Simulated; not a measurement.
# Geometry relaxation of Ti (part 4 of 4)

Ti (slab, 27 atoms in the cell); DFT PBE, scalar-relativistic, plane waves, PAW, no spin polarisation; cutoff 420 eV, 2×10×1 k-mesh, Gaussian smearing of 0.1 eV. The structure derives from an entry of the Crystallography Open Database. The input holds or restrains some coordinates. It belongs to a series of runs on one base structure; here: stripe of 3 of 6 rows, two steps.

## Trajectory as extended XYZ, continued
```
27
Lattice="19.5330 0.0000 0.0000 0.0000 3.2555 0.0000 0.0000 0.0000 18.5110" Properties=species:S:1:pos:R:3:forces:R:3 step=5 energy=-67475.36931
Ti    0.0000    0.0000    1.5000   -0.0498   0.0000   0.2873
Ti    1.6278    1.6278    3.1278   -0.6723   0.0000  -0.1101
Ti    3.2555    0.0000    1.5000    0.0000   0.0000   0.5310
Ti    4.8833    1.6278    3.1278    0.6723   0.0000  -0.1101
Ti    6.5110    0.0000    1.5000    0.0498   0.0000   0.2873
Ti    8.1388    1.6278    3.1278   -0.2582   0.0000  -0.6729
Ti    9.7665    0.0000    1.5000    0.0177   0.0000   0.5205
Ti   11.3943    1.6278    3.1278   -0.2723   0.0000  -0.4344
Ti   13.0220    0.0000    1.5000    0.0000   0.0000   0.5444
Ti   14.6498    1.6278    3.1278    0.2723   0.0000  -0.4344
Ti   16.2775    0.0000    1.5000   -0.0177   0.0000   0.5205
Ti   17.9053    1.6278    3.1278    0.2582   0.0000  -0.6729
Ti   -0.2437    0.0000    4.8467    0.1944   0.0000  -0.1103
Ti    1.6146    1.6278    6.0563   -0.0837   0.0000  -0.1712
Ti    3.2555    0.0000    4.5659    0.0000   0.0000   0.1181
Ti    4.8964    1.6278    6.0563    0.0837   0.0000  -0.1712
Ti    6.7547    0.0000    4.8467   -0.1944   0.0000  -0.1103
Ti    8.2865    1.6278    6.4133    0.0833   0.0000   0.1786
Ti    9.7484    0.0000    4.6935    0.2049   0.0000   0.0391
Ti   11.4352    1.6278    6.1530    0.0360   0.0000  -0.0289
Ti   13.0220    0.0000    4.6250    0.0000   0.0000  -0.0286
Ti   14.6088    1.6278    6.1530   -0.0360   0.0000  -0.0289
Ti   16.2957    0.0000    4.6935   -0.2049   0.0000   0.0391
Ti   17.7575    1.6278    6.4133   -0.0833   0.0000   0.1786
Ti    0.1674    0.0000    7.6676   -0.0346   0.0000  -0.0470
Ti    3.2555    0.0000    7.5903    0.0000   0.0000  -0.0663
Ti    6.3436    0.0000    7.6676    0.0346   0.0000  -0.0470
27
Lattice="19.5330 0.0000 0.0000 0.0000 3.2555 0.0000 0.0000 0.0000 18.5110" Properties=species:S:1:pos:R:3:forces:R:3 step=7 energy=-67475.39884
Ti    0.0000    0.0000    1.5000   -0.0511   0.0000   0.2878
Ti    1.6278    1.6278    3.1278   -0.6606   0.0000  -0.1612
Ti    3.2555    0.0000    1.5000    0.0000   0.0000   0.4776
Ti    4.8833    1.6278    3.1278    0.6606   0.0000  -0.1612
Ti    6.5110    0.0000    1.5000    0.0511   0.0000   0.2878
Ti    8.1388    1.6278    3.1278   -0.0242   0.0000  -0.6343
Ti    9.7665    0.0000    1.5000    0.0035   0.0000   0.5362
Ti   11.3943    1.6278    3.1278   -0.0741   0.0000  -0.4843
Ti   13.0220    0.0000    1.5000    0.0000   0.0000   0.5364
Ti   14.6498    1.6278    3.1278    0.0741   0.0000  -0.4843
Ti   16.2775    0.0000    1.5000   -0.0035   0.0000   0.5362
Ti   17.9053    1.6278    3.1278    0.0242   0.0000  -0.6343
Ti   -0.2669    0.0000    4.8159    0.1020   0.0000   0.0620
Ti    1.5724    1.6278    5.9914   -0.0244   0.0000  -0.0734
Ti    3.2555    0.0000    4.5856    0.0000   0.0000   0.1167
Ti    4.9386    1.6278    5.9914    0.0244   0.0000  -0.0734
Ti    6.7780    0.0000    4.8159   -0.1020   0.0000   0.0620
Ti    8.3456    1.6278    6.4048   -0.0567   0.0000   0.0750
Ti    9.8339    0.0000    4.7221   -0.0018   0.0000  -0.0012
Ti   11.4763    1.6278    6.2419   -0.0475   0.0000  -0.1194
Ti   13.0220    0.0000    4.6734    0.0000   0.0000  -0.0158
Ti   14.5678    1.6278    6.2419    0.0475   0.0000  -0.1194
Ti   16.2101    0.0000    4.7221    0.0018   0.0000  -0.0012
Ti   17.6984    1.6278    6.4048    0.0567   0.0000   0.0750
Ti    0.1277    0.0000    7.6225    0.0119   0.0000  -0.0518
Ti    3.2555    0.0000    7.5031    0.0000   0.0000   0.0140
Ti    6.3833    0.0000    7.6225   -0.0119   0.0000  -0.0518
27
Lattice="19.5330 0.0000 0.0000 0.0000 3.2555 0.0000 0.0000 0.0000 18.5110" Properties=species:S:1:pos:R:3:forces:R:3 step=8 energy=-67475.41630
Ti    0.0000    0.0000    1.5000   -0.0516   0.0000   0.2824
Ti    1.6278    1.6278    3.1278   -0.6276   0.0000  -0.1477
Ti    3.2555    0.0000    1.5000    0.0000   0.0000   0.4585
Ti    4.8833    1.6278    3.1278    0.6276   0.0000  -0.1477
Ti    6.5110    0.0000    1.5000    0.0516   0.0000   0.2824
Ti    8.1388    1.6278    3.1278   -0.1276   0.0000  -0.6439
Ti    9.7665    0.0000    1.5000    0.0000   0.0000   0.5183
Ti   11.3943    1.6278    3.1278   -0.2770   0.0000  -0.4877
Ti   13.0220    0.0000    1.5000    0.0000   0.0000   0.5400
Ti   14.6498    1.6278    3.1278    0.2770   0.0000  -0.4877
Ti   16.2775    0.0000    1.5000    0.0000   0.0000   0.5183
Ti   17.9053    1.6278    3.1278    0.1276   0.0000  -0.6439
Ti   -0.2629    0.0000    4.8298    0.0137   0.0000  -0.0472
Ti    1.5671    1.6278    5.9790    0.0223   0.0000  -0.0391
Ti    3.2555    0.0000    4.6211    0.0000   0.0000  -0.0258
Ti    4.9439    1.6278    5.9790   -0.0223   0.0000  -0.0391
Ti    6.7739    0.0000    4.8298   -0.0137   0.0000  -0.0472
Ti    8.3124    1.6278    6.4509    0.0497   0.0000   0.0174
Ti    9.7974    0.0000    4.7219   -0.0729   0.0000  -0.0225
Ti   11.4720    1.6278    6.1537    0.0156   0.0000   0.0217
Ti   13.0220    0.0000    4.5915    0.0000   0.0000   0.0108
Ti   14.5721    1.6278    6.1537   -0.0156   0.0000   0.0217
Ti   16.2466    0.0000    4.7219    0.0729   0.0000  -0.0225
Ti   17.7316    1.6278    6.4509   -0.0497   0.0000   0.0174
Ti    0.1709    0.0000    7.6297   -0.0503   0.0000   0.0216
Ti    3.2555    0.0000    7.4896    0.0000   0.0000   0.0694
Ti    6.3401    0.0000    7.6297    0.0503   0.0000   0.0216
27
Lattice="19.5330 0.0000 0.0000 0.0000 3.2555 0.0000 0.0000 0.0000 18.5110" Properties=species:S:1:pos:R:3:forces:R:3 step=10 energy=-67475.41924
Ti    0.0000    0.0000    1.5000   -0.0514   0.0000   0.2820
Ti    1.6278    1.6278    3.1278   -0.6315   0.0000  -0.1492
Ti    3.2555    0.0000    1.5000    0.0000   0.0000   0.4608
Ti    4.8833    1.6278    3.1278    0.6315   0.0000  -0.1492
Ti    6.5110    0.0000    1.5000    0.0514   0.0000   0.2820
Ti    8.1388    1.6278    3.1278   -0.1456   0.0000  -0.6735
Ti    9.7665    0.0000    1.5000    0.0025   0.0000   0.5164
Ti   11.3943    1.6278    3.1278   -0.2861   0.0000  -0.4763
Ti   13.0220    0.0000    1.5000    0.0000   0.0000   0.5422
Ti   14.6498    1.6278    3.1278    0.2861   0.0000  -0.4763
Ti   16.2775    0.0000    1.5000   -0.0025   0.0000   0.5164
Ti   17.9053    1.6278    3.1278    0.1456   0.0000  -0.6735
Ti   -0.2603    0.0000    4.8255   -0.0047   0.0000  -0.0169
Ti    1.5691    1.6278    5.9778    0.0170   0.0000   0.0140
Ti    3.2555    0.0000    4.6180    0.0000   0.0000   0.0038
Ti    4.9420    1.6278    5.9778   -0.0170   0.0000   0.0140
Ti    6.7713    0.0000    4.8255    0.0047   0.0000  -0.0169
Ti    8.3217    1.6278    6.4496    0.0113   0.0000   0.0083
Ti    9.7869    0.0000    4.7162   -0.0004   0.0000  -0.0014
Ti   11.4704    1.6278    6.1522   -0.0009   0.0000   0.0045
Ti   13.0220    0.0000    4.5948    0.0000   0.0000  -0.0080
Ti   14.5736    1.6278    6.1522    0.0009   0.0000   0.0045
Ti   16.2572    0.0000    4.7162    0.0004   0.0000  -0.0014
Ti   17.7223    1.6278    6.4496   -0.0113   0.0000   0.0083
Ti    0.1555    0.0000    7.6292   -0.0048   0.0000   0.0062
Ti    3.2555    0.0000    7.5040    0.0000   0.0000  -0.0271
Ti    6.3555    0.0000    7.6292    0.0048   0.0000   0.0062
27
Lattice="19.5330 0.0000 0.0000 0.0000 3.2555 0.0000 0.0000 0.0000 18.5110" Properties=species:S:1:pos:R:3:forces:R:3 step=11 energy=-67475.41942
Ti    0.0000    0.0000    1.5000   -0.0510   0.0000   0.2830
Ti    1.6278    1.6278    3.1278   -0.6335   0.0000  -0.1455
Ti    3.2555    0.0000    1.5000    0.0000   0.0000   0.4590
Ti    4.8833    1.6278    3.1278    0.6335   0.0000  -0.1455
Ti    6.5110    0.0000    1.5000    0.0510   0.0000   0.2830
Ti    8.1388    1.6278    3.1278   -0.1457   0.0000  -0.6787
Ti    9.7665    0.0000    1.5000    0.0025   0.0000   0.5157
Ti   11.3943    1.6278    3.1278   -0.2891   0.0000  -0.4761
Ti   13.0220    0.0000    1.5000    0.0000   0.0000   0.5433
Ti   14.6498    1.6278    3.1278    0.2891   0.0000  -0.4761
Ti   16.2775    0.0000    1.5000   -0.0025   0.0000   0.5157
Ti   17.9053    1.6278    3.1278    0.1457   0.0000  -0.6787
Ti   -0.2616    0.0000    4.8255   -0.0029   0.0000  -0.0031
Ti    1.5695    1.6278    5.9797    0.0024   0.0000  -0.0043
Ti    3.2555    0.0000    4.6184    0.0000   0.0000   0.0008
Ti    4.9415    1.6278    5.9797   -0.0024   0.0000  -0.0043
Ti    6.7726    0.0000    4.8255    0.0029   0.0000  -0.0031
Ti    8.3257    1.6278    6.4525   -0.0039   0.0000   0.0001
Ti    9.7864    0.0000    4.7161    0.0015   0.0000   0.0031
Ti   11.4703    1.6278    6.1522    0.0036   0.0000  -0.0006
Ti   13.0220    0.0000    4.5936    0.0000   0.0000  -0.0026
Ti   14.5738    1.6278    6.1522   -0.0036   0.0000  -0.0006
Ti   16.2577    0.0000    4.7161   -0.0015   0.0000   0.0031
Ti   17.7183    1.6278    6.4525    0.0039   0.0000   0.0001
Ti    0.1525    0.0000    7.6307   -0.0013   0.0000   0.0031
Ti    3.2555    0.0000    7.4998    0.0000   0.0000   0.0065
Ti    6.3585    0.0000    7.6307    0.0013   0.0000   0.0031
```

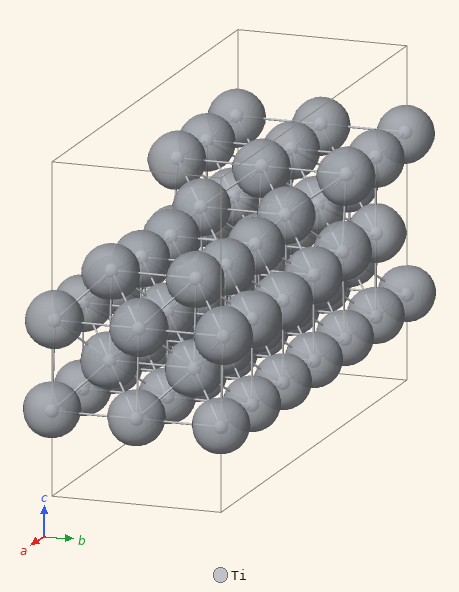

**Figure 1.** Isosurface of the valence charge density (pseudo) at 0.3 e/Å³ (grey), seen slightly off an axis. Sticks mark near contacts. At this value the density breaks into separate islands; it holds about 80 % of the electrons treated as valence (semicore included). It is pinched off along the Ti–Ti (2.71 Å), Ti–Ti (2.78 Å), Ti–Ti (2.82 Å) and Ti–Ti (2.88 Å) contacts. On the grid the lowest density along these lines, outside the cores, is 0.22 e/Å³ (Ti–Ti, 2.71 Å), 0.21 e/Å³ (Ti–Ti, 2.78 Å), 0.2 e/Å³ (Ti–Ti, 2.82 Å) and 0.23 e/Å³ (Ti–Ti, 2.88 Å). The plotted fields are those of the smooth pseudo-waves, so they aren't physical inside the PAW spheres.

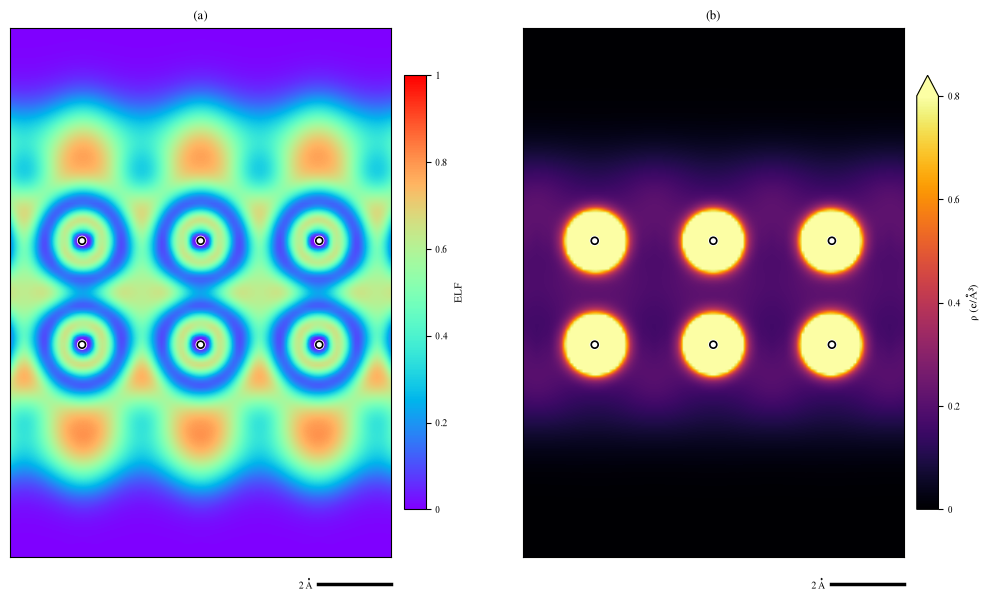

**Figure 2.** (a) ELF; (b) valence electron density on the (100) plane of the calculation cell, a cut from vacuum to vacuum. Circles mark the nuclei in the plane (Ti). Atoms in the plane: Ti. Ti–Ti (2.85 Å): ρ is about 0.21 e/Å³ halfway; the ELF is about 0.20 at the midpoint; no localised pair between them. The density dies away to nearly zero in the vacuum. The strong features right at Ti lie inside the PAW spheres (semicore, d or f shells) and say nothing about bonding.

The run was set up as follows.

## The input
```yaml
crystal:
  lattice:
    - [19.533033156, 0.0, 0.0]
    - [0.0, 3.255505526, 0.0]
    - [0.0, 0.0, 18.511011052]
  atoms:
    - { symbol: Ti, position: [0.0, 0.0, 0.081032851] }
    - { symbol: Ti, position: [0.0833333333, 0.5, 0.168967149] }
    - { symbol: Ti, position: [0.1666666667, 0.0, 0.081032851] }
    - { symbol: Ti, position: [0.25, 0.5, 0.168967149] }
    - { symbol: Ti, position: [0.3333333333, 0.0, 0.081032851] }
    - { symbol: Ti, position: [0.4166666667, 0.5, 0.168967149] }
    - { symbol: Ti, position: [0.5, 0.0, 0.081032851] }
    - { symbol: Ti, position: [0.5833333333, 0.5, 0.168967149] }
    - { symbol: Ti, position: [0.6666666667, 0.0, 0.081032851] }
    - { symbol: Ti, position: [0.75, 0.5, 0.168967149] }
    - { symbol: Ti, position: [0.8333333333, 0.0, 0.081032851] }
    - { symbol: Ti, position: [0.9166666667, 0.5, 0.168967149] }
    - { symbol: Ti, position: [0.0, 0.0, 0.2569014471] }
    - { symbol: Ti, position: [0.0833333333, 0.5, 0.3448357451] }
    - { symbol: Ti, position: [0.1666666667, 0.0, 0.2569014471] }
    - { symbol: Ti, position: [0.25, 0.5, 0.3448357451] }
    - { symbol: Ti, position: [0.3333333333, 0.0, 0.2569014471] }
    - { symbol: Ti, position: [0.4166666667, 0.5, 0.3448357451] }
    - { symbol: Ti, position: [0.5, 0.0, 0.2569014471] }
    - { symbol: Ti, position: [0.5833333333, 0.5, 0.3448357451] }
    - { symbol: Ti, position: [0.6666666667, 0.0, 0.2569014471] }
    - { symbol: Ti, position: [0.75, 0.5, 0.3448357451] }
    - { symbol: Ti, position: [0.8333333333, 0.0, 0.2569014471] }
    - { symbol: Ti, position: [0.9166666667, 0.5, 0.3448357451] }
    - { symbol: Ti, position: [0.0, 0.0, 0.4327700432] }
    - { symbol: Ti, position: [0.1666666667, 0.0, 0.4327700432] }
    - { symbol: Ti, position: [0.3333333333, 0.0, 0.4327700432] }
basis:
  ecutwfc: 420
kpoints:
  mp_grid: { grid: [2, 10, 1] }
hamiltonian:
  xc: pbe
scf:
  occupations: { method: gaussian, width: 0.1 }
output:
  forces: true
  eigenvalues: true
  populations: true
  write_density: true
  write_potential: true
  elf: true
  volumetric_format: npy
relax:
  adjacent_minimum: "off"
  f_tol: 0.02
  max_steps: 45
  constraints: [{ sites: [0, 1, 2, 3, 4, 5, 6, 7, 8, 9, 10, 11] }]
efield:
  axis: 3
  dipole_correction: true
  ramp_width: 0.04
```

Run as:
```bash
dft run input.yaml --threads 4 --pin off --max-ram 9216MiB --backend cpu --events-out ev --progress --plain --runs-dir out
```

## Results in brief

- outcome: converged under the restraints of the input
- electrons treated: 324
- free energy: −67475.4194 eV
- Fermi energy: 3.354 eV
- gap on the k-point mesh: none (metallic)
- final volume: 1177.11 Å³
- largest force (length of the vector) at the end, held atoms and coordinates included: 0.694 eV/Å
- hardware: 4 threads of Intel Xeon (Granite Rapids), 144 GiB of memory available, shared host
- wall time: 13 min (CPU time 48 min)
- peak memory: 5 GiB

## Notes

Warnings of the run: the density in the vacuum is higher than it should be, so vacuum levels may be off; the exchange-correlation potential is rough where the density is thin.
